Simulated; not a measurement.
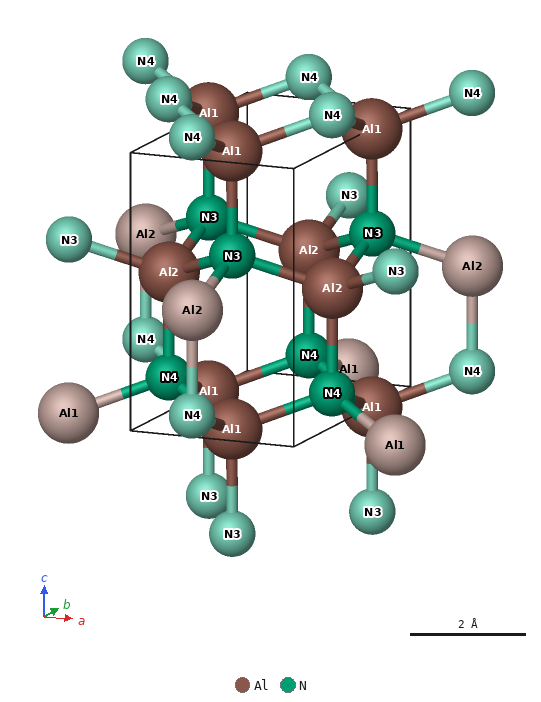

**Figure 1.** The input geometry (ball-and-stick view of the cell 2 times as large as that of the calculation, set on its symmetry axes, seen slightly off an axis; neighbours outside the cell are drawn fainter; atoms are numbered from 1 in the order of the input). Near neighbours in the crystal (not all of them lie inside the picture): Al has 4 N at 1.84 to 1.88 Å; N has 4 Al at 1.84 to 1.88 Å.

**Run report: AlN, band-structure calculation**

System: AlN (4 atoms in the cell).
Method: DFT, r2SCAN, plane waves, PAW, no spin polarisation.

The structure derives from an entry of the Crystallography Open Database. The geometry comes from this level: r2SCAN (a point of a series of strains). It belongs to a series of runs on one base structure; here: uniaxial_y strain -5.3%. Figures and captions count atoms from 1; the log counts them from 0 in places.

**Input file**
```yaml
crystal:
  lattice:
    - [3.1066945025, 0.0, 0.0]
    - [-1.5533472512, 2.5484192091, 0.0]
    - [0.0, 0.0, 4.9785885509]
  atoms:
    - { symbol: Al, position: [0.3314105265, 0.662821053, 0.001579611] }
    - { symbol: Al, position: [0.6685894735, 0.337178947, 0.501579611] }
    - { symbol: "N", position: [0.3274023181, 0.6548046362, 0.378420389] }
    - { symbol: "N", position: [0.6725976819, 0.3451953638, 0.878420389] }
kpoints:
  mp_grid: { grid: [12, 12, 6] }
  band_path:
    path:
      - [0.0, 0.0, 0.0]
      - [0.5, 0.0, 0.0]
      - [0.3333333333, 0.3333333333, 0.0]
      - [0.0, 0.0, 0.5]
      - [0.5, 0.0, 0.5]
      - [0.3333333333, 0.3333333333, 0.5]
    npoints: 1
hamiltonian:
  xc: r2scan
scf:
  occupations: { method: fixed }
  n_extra_bands: 5
output:
  forces: true
  stress: true
  eigenvalues: true
  write_density: true
  write_potential: true
  elf: true
  volumetric_format: npy
```

Hardware: 4 threads of Arm Neoverse V1, 24 GiB of memory available, shared host.

Launch command:
```bash
dft run input.yaml --threads 4 --pin off --max-ram 4608MiB --backend cpu --events-out ev --progress --plain --runs-dir out
```

**Output**
```
scf.n_extra_bands = 5 over 8 filled bands (N_el = 16.0): the run solves 13 bands
Engine: dft, aarch64-unknown-linux-gnu
Pseudopotentials: kind: paw
Pseudopotential: Al, paw, valence charge 3, recommended cutoff 500 eV (meta_gga), Al.paw
Pseudopotential: N, paw, valence charge 5, recommended cutoff 500 eV (meta_gga), N.paw
Functional definition: r2SCAN
  parameter k0 = 0.174
  parameter k1 = 0.065
  parameter a1 = 4.9479
  exchange = r2scan_x(k0 = k0, k1 = k1, a1 = a1)
  correlation = r2scan_c
Crystal: 4 atoms, lattice volume = 39.416 Å³
Basis set: ecut = 500 eV, 1023 PW (Γ), exchange–correlation on 96×96×160 points (64 copies of the dense FFT grid, shifted against one another)
Bands: 13, of which v1, the nominal top of the filled ones, is band 8 counted from 1 (7 counted from 0)
Symmetry: 4 space group operations
Space group: Cmc21 (ITA 36), of the structure as read, at distance tolerance 3.4e-5 Å
k-points: 172 of 864 (time reversal used)
Non-local potential: Al, projectors of the file, l = 0: 2, l = 1: 2, l = 2: 1
Non-local potential: N, projectors of the file, l = 0: 2, l = 1: 2, l = 2: 1
PAW form: soft (Blöchl's): semilocal exchange-correlation on the pseudo side does not see the compensation charge
PAW frozen core: Al, regenerated for the run's functional (the file was generated under x = pbe(κ = 0.804, μ = 0.2195149727645171), c = pbe(β = 0.06672455060314922))
PAW frozen core: N, regenerated for the run's functional (the file was generated under x = pbe(κ = 0.804, μ = 0.2195149727645171), c = pbe(β = 0.06672455060314922))
PAW one-centre angular grid: Al, 302 points (default); XC on 160 Gauss nodes
PAW one-centre angular grid: N, 302 points (default); XC on 160 Gauss nodes
Initial density: superposition of atomic densities (neutral atoms: chi_scale 0, normalization atom), corrected by the library's trained network
Initial wavefunctions: pseudopotential atomic-orbital guess
Functional: x = r2scan, c = r2scan; τ floored in thin density (d = 2e-4 eV/Å³)
SCF iter   1: F=—  HF=-1856.661088 eV  |F-HF|=—  |Δ(HF+E_count)|=         —  Δρ=6.52e-3  dr2=1.60e-2  dr2_τ=3.60e-1  ethr=1.77e-3  ⟨swp⟩=5.1  Hψ=12140  notcnv=0  defer=510
preconditioner: auto → none  [insulator: Δε(μ)=5.171 eV  Ē_g=15.364 eV  n_scr=2 (ndim 8)  ℏωp=23.7 eV  f_vac=0.000  ε∞_Penn≈3.4]
SCF iter   2: F=—  HF=-1856.815757 eV  |F-HF|=—  |Δ(HF+E_count)|=   1.55e-1  Δρ=4.53e-3  dr2=3.74e-3  dr2_τ=2.41e-4  ethr=9.97e-5  ⟨swp⟩=2.9  Hψ=5577  notcnv=0  defer=516
SCF iter   3: F=—  HF=-1856.815452 eV  |F-HF|=—  |Δ(HF+E_count)|=   3.04e-4  Δρ=4.35e-4  dr2=4.52e-5  dr2_τ=4.31e-5  ethr=2.34e-5  ⟨swp⟩=3.0  Hψ=3419  notcnv=0  defer=516
SCF iter   4: F=—  HF=-1856.815457 eV  |F-HF|=—  |Δ(HF+E_count)|=   4.86e-6  Δρ=9.67e-5  dr2=3.21e-6  dr2_τ=1.93e-7  ethr=2.83e-7  ⟨swp⟩=2.5  Hψ=3575  notcnv=0  defer=361
SCF iter   5: F=—  HF=-1856.815457 eV  |F-HF|=—  |Δ(HF+E_count)|=   2.21e-7  Δρ=5.51e-5  dr2=1.39e-6  dr2_τ=9.23e-8  ethr=2.01e-8  ⟨swp⟩=2.0  Hψ=3415  notcnv=0  defer=333
SCF iter   6: F=—  HF=-1856.815457 eV  |F-HF|=—  |Δ(HF+E_count)|=   1.30e-7  Δρ=2.59e-5  dr2=3.05e-7  dr2_τ=3.96e-9  ethr=8.66e-9  ⟨swp⟩=2.0  Hψ=3119  notcnv=0  defer=339
SCF iter   7: F=-1856.815457 eV  HF=-1856.815457 eV  |F-HF|=1.40e-8  |Δ(HF+E_count)|=   5.11e-8  Δρ=7.29e-6  dr2=2.40e-8  dr2_τ=3.98e-10  ethr=6.25e-10  ⟨swp⟩=12.0  Hψ=18419  notcnv=0
SCF 1 converged in 7 iterations: F = -1856.815457 eV  dr2 = 2.40e-8
  greatest PAW one-centre occupation: 0.798 electrons in one spin orbital (limit 2), on the N atom at site 3 (counted from 0), in its partial waves of l = 0
NSCF: frozen V_eff on 6 k-points
SCF converged after 7 iterations
Free energy (F): -1856.815457 eV
Harris-Foulkes:  -1856.815457 eV  (|F-HF|=1.40e-8)
Internal energy: -1856.815457 eV  (E = F + TS)
E sigma→0 (E₀):  -1856.815457 eV
Fermi energy:    7.561124 eV
--- Per-component energies (eV) ---
  E_band       = 30.883958
  E_kinetic    = 326.338918
  E_local      = -438.241867  (includes V_loc(G=0)·N_el)
  E_nonlocal   = 109.725753
  E_hartree    = 154.290667
  E_xc         = -199.289277
  E_vxc        = -240.405225  (∫ρ·V_xc dr)
  E_paw        = -1205.745998  (= ΣΔE_a)
  E_vpaw       = -47.943343  (= ΣTr[D̂ρ^β])
  E_aug_tail   = 0.000040  (compensation charges beyond the density's cutoff)
  E_vtau       = 12.831864  (kinetic-family band-sum trace: ∫τ·v_τ [+ j·A + Jᵃ·Aᵃ] dr)
  E_ewald      = -603.714348
  E_core_change = -0.179345  (= ΣΔE_core)
  E_smearing   = -0.000000  (= −TS)
  E_closure    = 0.000000  (closes the sum)
  Σ components = -1856.815457   (vs F -1856.815457, Δ=0.00e0)
--- Forces (eV/Å), atoms counted from 1 ---
  atom   1  Al     0.00000000     0.00333086     0.00001058
  atom   2  Al    -0.00000000    -0.00333086     0.00001058
  atom   3  N      0.00000000     0.00006861     0.00004383
  atom   4  N     -0.00000000    -0.00006861     0.00004383
  max |Σ_I F_I| component: 1.09e-4 eV/Å
--- Stress (GPa, compression-positive) ---
        9.423174       0.000000       0.000000
        0.000000      23.060145      -0.000000
       -0.000000      -0.000000       5.971705
  P = ⅓ Tr σ = 12.8183 GPa (128.183 kbar)
--- Band table (eV; the first three rows and the last of 172) ---
  k-point 0: bands = ["-8.7899", "-6.6248", "1.0978", "6.5175", "7.0287", "7.1913", "7.3325", "7.5611", "12.8325", "15.7006", "19.3640", "19.6385", "21.0865"]
  k-point 1: bands = ["-8.6813", "-6.8302", "1.4810", "6.5599", "6.7324", "7.0638", "7.1433", "7.5242", "13.3299", "15.7479", "19.1849", "19.6268", "20.8925"]
  k-point 2: bands = ["-8.3673", "-7.3234", "2.4956", "5.3974", "6.6776", "7.0142", "7.1581", "7.4242", "14.3507", "15.7364", "18.9024", "19.7236", "19.8403"]
  k-point 171: bands = ["-6.3716", "-6.3716", "2.3960", "2.3960", "4.4812", "4.4812", "6.3906", "6.3906", "15.0837", "15.0837", "17.6284", "17.6284", "21.1043"]
```

**File bands.tsv**
```
# k_distance	band_0	band_1	band_2	band_3	band_4	band_5	band_6	band_7	band_8	band_9	band_10	band_11	band_12
# fermi_ev = 7.561124
# lock_threshold_ev = 1e-6
# [0, 0, 0] at k_distance = 0.000000
# [0.5, 0, 0] at k_distance = 1.184279
# [0.3333333333, 0.3333333333, 0] at k_distance = 1.886808
# [0, 0, 0.5] at k_distance = 3.427059
# [0.5, 0, 0.5] at k_distance = 4.611339
# [0.3333333333, 0.3333333333, 0.5] at k_distance = 5.313867
# levels_relative_to = fermi_ev
# free_energy_ev = -1856.815457
# largest_residual_norms_ev = 2.361e-4 2.659e-4 7.501e-4 7.642e-4 7.173e-4 7.499e-4 4.263e-4 7.599e-4 1.229e-3 1.292e-3 5.958e-4 1.066e-3 1.269e-3
0.000000	-16.351000	-14.185913	-6.463364	-1.043656	-0.532467	-0.369821	-0.228582	0.000000	5.271416	8.139462	11.802884	12.077355	13.525399
1.184279	-14.264604	-13.570604	-5.817402	-4.562662	-3.630131	-2.041591	-1.851076	-0.558475	6.436733	7.096205	9.712974	11.371990	12.538320
1.886808	-13.672593	-13.627933	-5.114781	-3.935950	-3.906352	-2.765427	-2.600263	-2.507536	5.532324	9.367900	10.696285	10.964277	12.951822
3.427059	-15.448143	-15.448143	-3.677848	-3.677848	-0.718079	-0.718079	-0.271350	-0.271350	7.722883	7.722883	11.509663	11.509663	12.525403
4.611339	-13.894500	-13.894500	-5.986339	-5.986339	-1.606379	-1.606379	-1.267767	-1.267767	6.047230	6.047230	10.597159	10.597159	13.375917
5.313867	-13.610256	-13.610256	-4.990313	-4.990313	-4.141887	-4.141887	-0.989683	-0.989683	8.131704	8.131704	8.809793	8.809793	13.746008
```

**File rho_z.tsv**
```
# z_ang	rho[e/angstrom^3]
# format = dft-planar-average/11
# lattice	3.106694502	-0.000000000	0.000000000
# lattice	-1.553347251	2.548419209	0.000000000
# lattice	0.000000000	0.000000000	4.978588551
# sites	4
# site	13	0.000000000	1.689145904	0.007864233
# site	13	1.553347251	0.859273305	2.497158509
# site	7	0.000000000	1.668716713	1.883999416
# site	7	1.553347251	0.879702496	4.373293692
0.000000	3.779599e-1
0.124465	2.865430e-1
0.248929	2.192896e-1
0.373394	1.745647e-1
0.497859	1.502645e-1
0.622324	1.435952e-1
0.746788	1.512662e-1
0.871253	1.709574e-1
0.995718	2.032557e-1
1.120182	2.518331e-1
1.244647	3.216268e-1
1.369112	4.165373e-1
1.493577	5.304886e-1
1.618041	6.411301e-1
1.742506	7.242984e-1
1.866971	7.683982e-1
1.991435	7.670628e-1
2.115900	7.136442e-1
2.240365	6.137238e-1
2.364830	4.920330e-1
2.489294	3.779599e-1
2.613759	2.865430e-1
2.738224	2.192896e-1
2.862688	1.745647e-1
2.987153	1.502645e-1
3.111618	1.435952e-1
3.236083	1.512662e-1
3.360547	1.709574e-1
3.485012	2.032557e-1
3.609477	2.518331e-1
3.733941	3.216268e-1
3.858406	4.165373e-1
3.982871	5.304886e-1
4.107336	6.411301e-1
4.231800	7.242984e-1
4.356265	7.683982e-1
4.480730	7.670628e-1
4.605194	7.136442e-1
4.729659	6.137238e-1
4.854124	4.920330e-1
```

**File v_z.tsv**
```
# z_ang	v_es[eV]	v_tot[eV]
# format = dft-planar-average/11
# xc	r2scan
# density_cutoff_ev	2000
# datasets	Al=:simpson_from_first_knot:soft:shift=0	N=:simpson_from_first_knot:soft:shift=0
# lattice	3.106694502	-0.000000000	0.000000000
# lattice	-1.553347251	2.548419209	0.000000000
# lattice	0.000000000	0.000000000	4.978588551
# sites	4
# site	13	0.000000000	1.689145904	0.007864233
# site	13	1.553347251	0.859273305	2.497158509
# site	7	0.000000000	1.668716713	1.883999416
# site	7	1.553347251	0.879702496	4.373293692
0.000000	2.206853e0	-1.059134e1
0.124465	3.097268e0	-8.805193e0
0.248929	3.437903e0	-7.488299e0
0.373394	3.730984e0	-6.146869e0
0.497859	4.313997e0	-4.595653e0
0.622324	5.335431e0	-2.874761e0
0.746788	6.738232e0	-1.424120e0
0.871253	8.176295e0	-3.630344e-1
0.995718	9.247173e0	1.515203e-1
1.120182	9.686143e0	-8.006805e-3
1.244647	9.135592e0	-1.263126e0
1.369112	7.490799e0	-3.846045e0
1.493577	5.040812e0	-7.125256e0
1.618041	2.186845e0	-1.064085e1
1.742506	-4.988269e-1	-1.373794e1
1.866971	-2.376416e0	-1.595786e1
1.991435	-3.023596e0	-1.689092e1
2.115900	-2.435594e0	-1.649361e1
2.240365	-9.968183e-1	-1.500017e1
2.364830	7.222948e-1	-1.281635e1
2.489294	2.206853e0	-1.059134e1
2.613759	3.097268e0	-8.805193e0
2.738224	3.437903e0	-7.488299e0
2.862688	3.730984e0	-6.146869e0
2.987153	4.313997e0	-4.595653e0
3.111618	5.335431e0	-2.874761e0
3.236083	6.738232e0	-1.424120e0
3.360547	8.176295e0	-3.630344e-1
3.485012	9.247173e0	1.515203e-1
3.609477	9.686143e0	-8.006805e-3
3.733941	9.135592e0	-1.263126e0
3.858406	7.490799e0	-3.846045e0
3.982871	5.040812e0	-7.125256e0
4.107336	2.186845e0	-1.064085e1
4.231800	-4.988269e-1	-1.373794e1
4.356265	-2.376416e0	-1.595786e1
4.480730	-3.023596e0	-1.689092e1
4.605194	-2.435594e0	-1.649361e1
4.729659	-9.968183e-1	-1.500017e1
4.854124	7.222948e-1	-1.281635e1
```

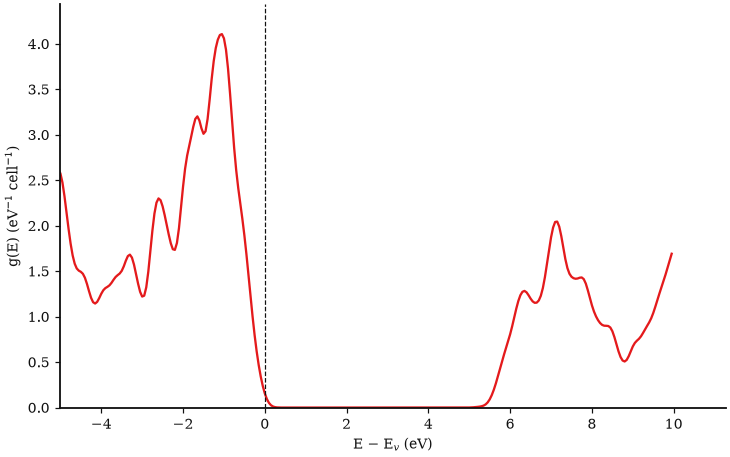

**Figure 2.** Density of states (the curve is built from the levels of the k mesh with Gaussians 0.3 eV wide, which also blur the band edges), with energies from the valence-band top. There is a gap of 5.27 eV on the k-point mesh. Small ripples come from the finite k-point mesh.

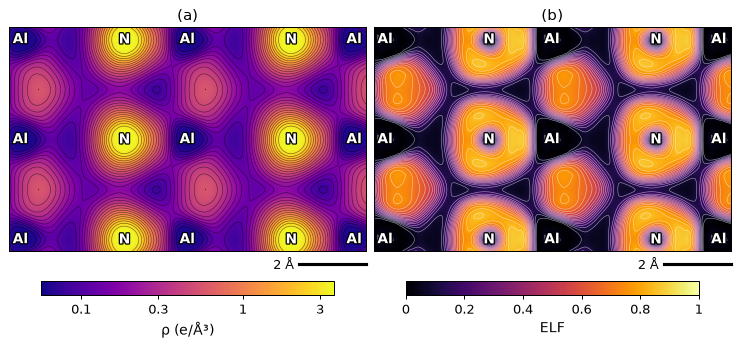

**Figure 3.** (a) valence electron density; (b) ELF on the (110) plane of the conventional cell. Atoms in the plane: Al and N. Away from the nuclei the density in this plane falls to 0.08 e/Å³ at its lowest. In a PAW calculation such maps are meaningful between the atoms, not at the nuclei.

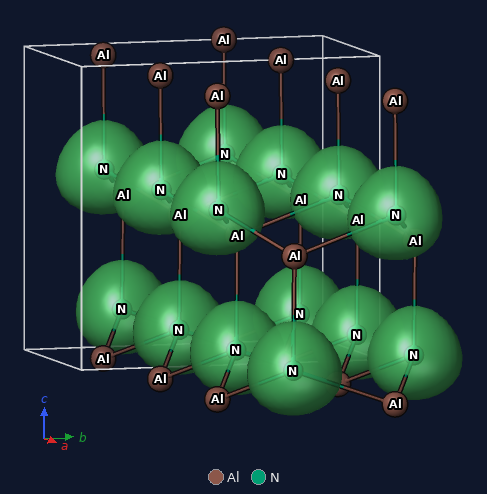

**Figure 4.** Isosurface of the valence pseudo-density at 1 e/Å³ (green), seen slightly off an axis. Sticks mark near contacts. The outline is the cell set on symmetry axes. At this value the density breaks into separate islands; it holds about 45 % of the electrons treated as valence. It is pinched off along the Al–N (1.84 Å) contacts. On the grid the lowest density along these lines, outside the cores, is 0.61 e/Å³ (Al–N, 1.84 Å).

**Results in brief**

- outcome: converged
- space group (tolerance 0.01 Å): Cmc2₁ (36)
- electrons treated: 16
- free energy: −1856.8155 eV
- Fermi energy: 7.561 eV
- gap on the k-point mesh: 5.27 eV
- pressure: 12.82 GPa
- largest force (length of the vector): 0.003 eV/Å
- wall time: 6.7 s (CPU time 26 s)
- peak memory: 0.53 GiB
